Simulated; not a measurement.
Al9Ga9BiN17 (cell charge −1, with a compensating background) (cell with a defect)

Input file:

```
crystal:
  lattice:
    - [4.7583312058, 2.7472238025, 5.1427755772]
    - [-4.7583312058, 2.7472238026, 5.1427755772]
    - [-1.0e-10, -5.4944476051, 5.1427755772]
  atoms:
    - { symbol: Al, position: [0.6734990045, 0.6738609312, 0.6678751721] }
    - { symbol: Al, position: [0.6655244518, 1.0005387837, 0.334386281] }
    - { symbol: Al, position: [0.934730115, 0.3457990013, 0.6838951599], spin: 0.2 }
    - { symbol: Al, position: [0.6734958618, 0.334031462, 1.0077141956] }
    - { symbol: Al, position: [1.0001759566, 0.6658857752, 0.3343877447] }
    - { symbol: Al, position: [0.3449316473, 0.9384166942, 0.6774644398], spin: 0.2 }
    - { symbol: Al, position: [1.0001799826, 1.0005391815, 0.9997352586] }
    - { symbol: Al, position: [0.340820548, 0.3417613197, 0.2731021032], spin: 0.2 }
    - { symbol: Al, position: [0.3336728375, 0.6738565637, 1.0077117429] }
    - { symbol: Ga, position: [0.417954507, 0.4184664288, 0.7536756935], spin: 0.2 }
    - { symbol: Ga, position: [0.3904828538, 0.7131892119, 0.3854938857] }
    - { symbol: Ga, position: [0.7128264012, 0.051648339, 0.7246944673] }
    - { symbol: Ga, position: [0.3904861588, 0.0516495335, 0.0470374715] }
    - { symbol: Ga, position: [0.7128279895, 0.3908459001, 0.3854965665] }
    - { symbol: Ga, position: [0.0512860903, 0.7131875772, 0.7246958914] }
    - { symbol: Ga, position: [0.7245073358, 0.7248677962, 0.0587133326] }
    - { symbol: Ga, position: [0.0553955614, 0.0557588847, 0.3896071928] }
    - { symbol: Ga, position: [0.0512890902, 0.3908482498, 0.0470378356] }
    - { symbol: Bi, position: [0.2637677823, 0.2634766469, 0.5946635995], spin: 0.2 }
    - { symbol: "N", position: [0.2600800298, 0.5989583786, 0.2527406176] }
    - { symbol: "N", position: [0.5986023688, 0.9188900362, 0.594291457] }
    - { symbol: "N", position: [0.26008208, 0.9188869038, 0.9328191124] }
    - { symbol: "N", position: [0.5985951918, 0.2604420827, 0.2527433542] }
    - { symbol: "N", position: [0.9185292536, 0.5989623466, 0.5942906383] }
    - { symbol: "N", position: [0.5933869449, 0.5937463696, 0.9275924427] }
    - { symbol: "N", position: [0.9255227436, 0.9258833536, 0.2597328405] }
    - { symbol: "N", position: [0.9185257573, 0.2604427047, 0.9328214172] }
    - { symbol: "N", position: [0.556008058, 0.5563712622, 0.5422825508] }
    - { symbol: "N", position: [0.5407436242, 0.8766977747, 0.210545726] }
    - { symbol: "N", position: [0.8564041842, 0.2046099779, 0.5384568448] }
    - { symbol: "N", position: [0.5560119321, 0.2084381515, 0.890219237] }
    - { symbol: "N", position: [0.8763362906, 0.5411048144, 0.2105468872] }
    - { symbol: "N", position: [0.2042467281, 0.8567664548, 0.5384572578] }
    - { symbol: "N", position: [0.876339451, 0.8766998599, 0.8749530929] }
    - { symbol: "N", position: [0.2042454299, 0.204607893, 0.1906146632] }
    - { symbol: "N", position: [0.2080749816, 0.5563720595, 0.8902209141] }
  host:
    lattice:
      - [3.1722208039, 0.0, 0.0]
      - [-1.5861104019, 2.7472238026, 0.0]
      - [0.0, 0.0, 5.1427755772]
    atoms:
      - { symbol: Al, position: [0.0, 0.0, 0.9992953879] }
      - { symbol: Ga, position: [0.6666666667, 0.3333333333, 0.4972710442] }
      - { symbol: "N", position: [0.6666666667, 0.3333333333, 0.1116634289] }
      - { symbol: "N", position: [0.0, 0.0, 0.628170149] }
total_charge: -1
basis:
  ecutwfc: 420
  xc_grid: 2
kpoints:
  mp_grid: { grid: [2, 2, 2], shift: [0.5, 0.5, 0.5] }
hamiltonian:
  xc: pbe
scf:
  occupations: { method: gaussian, width: 0.01 }
output:
  forces: true
  stress: false
  eigenvalues: true
  populations: true
  charged_corrections:
    defect_position: [0.25944337, 0.25944337, 0.5927767]
    epsilon: [[9.311, 0.0, 0.0], [0.0, 9.311, 0.0], [0.0, 0.0, 10.5141]]
  write_density: true
  write_potential: true
  elf: true
  volumetric_format: npy
magnetization:
  spin_polarized: true
relax:
  adjacent_minimum: "off"
  f_tol: 0.025
  max_steps: 45
```

Launched as:

```sh
dft run input.yaml --threads 4 --pin off --max-ram 10240MiB --backend cpu --events-out ev --progress --plain --runs-dir out
```

The fields are those of the run's last geometry, not of the input's.

Spin-polarised.

The calculation used DFT PBE, scalar-relativistic, plane waves, PAW.

The density is the valence pseudo-density of a PAW calculation; it isn't the true density close to the nuclei.

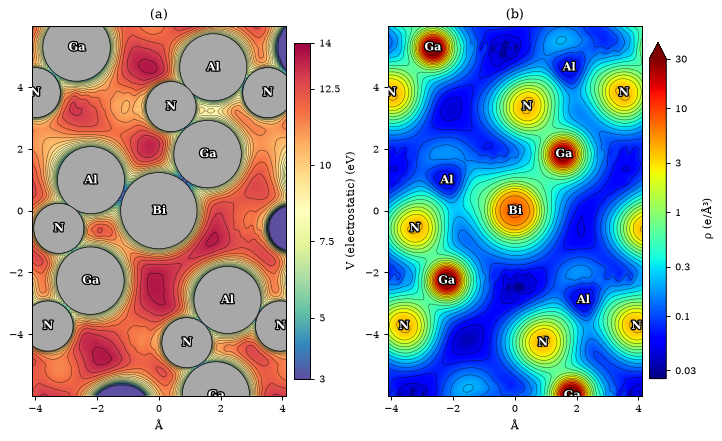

Figure 1. (a) electrostatic potential (local pseudopotential plus Hartree) felt by an electron; (b) valence electron density on the (11̄0) plane of the calculation cell. Grey discs cover the atomic cores in the potential map.

**What does the map show?**

The plane passes through Al, Ga, Bi and N nuclei. Ga–N (1.94 Å): ρ at the midpoint is about 0.75 e/Å³. Al–Bi (2.41 Å): the density is about 0.64 e/Å³ at the midpoint. Ga–Bi (2.42 Å): ρ at the midpoint is about 0.62 e/Å³. Al–N (1.87 Å): ρ is about 0.71 e/Å³ halfway. Al–N (1.91 Å): ρ at the midpoint is about 0.67 e/Å³. Between the atoms the lowest density in this plane is 0.03 e/Å³. Outside the cores the potential energy rises away from the atoms and is highest about 1.7 Å from the nearest atoms; its zero is arbitrary.

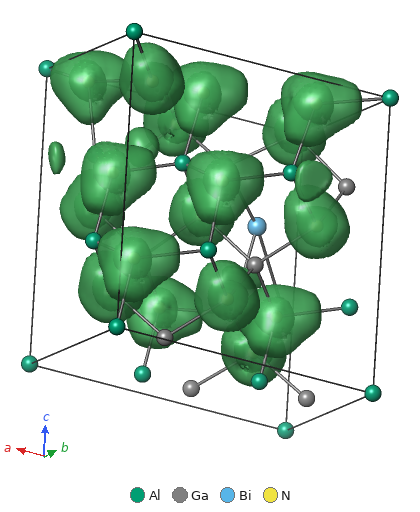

Figure 2. Isosurface of the electron localisation function at 0.75 (green), seen at an oblique angle. Core shells and regions of very low density are left out. Sticks mark near contacts.

**Describe the localisation domains.**

The surface consists of three regions between bonded Al–Bi atoms (shared pairs), 17 regions on N in which the atom's valence shell and bonds are merged and one pocket between the atoms, centred on no nucleus (multi-centre or interstitial), counted in one cell of 36 atoms. Any copies at cell faces, edges or corners count once.


Al–N (1.82 Å): the ELF peaks at about 0.90 between the atoms (a shared but strongly polarised pair). Ga–N (1.92 Å): the ELF peaks at about 0.85 in the valence shell of N, 0.6 Å from its nucleus, and is about 0.50 at the midpoint.

**Metal or insulator at this level of theory?**

It is gapped, with a Kohn–Sham gap of 0.31 eV at the computed k-points (the band edges may lie off the mesh, which would make the gap smaller).

Timing: the PBE relaxation behind this (36 atoms in its input) needed 9.7 min on 4 threads of Intel Xeon at 2.5 GHz (Skylake/Cascade Lake), with a peak memory of 1.7 GiB. The machine was shared, and the program was a development build.
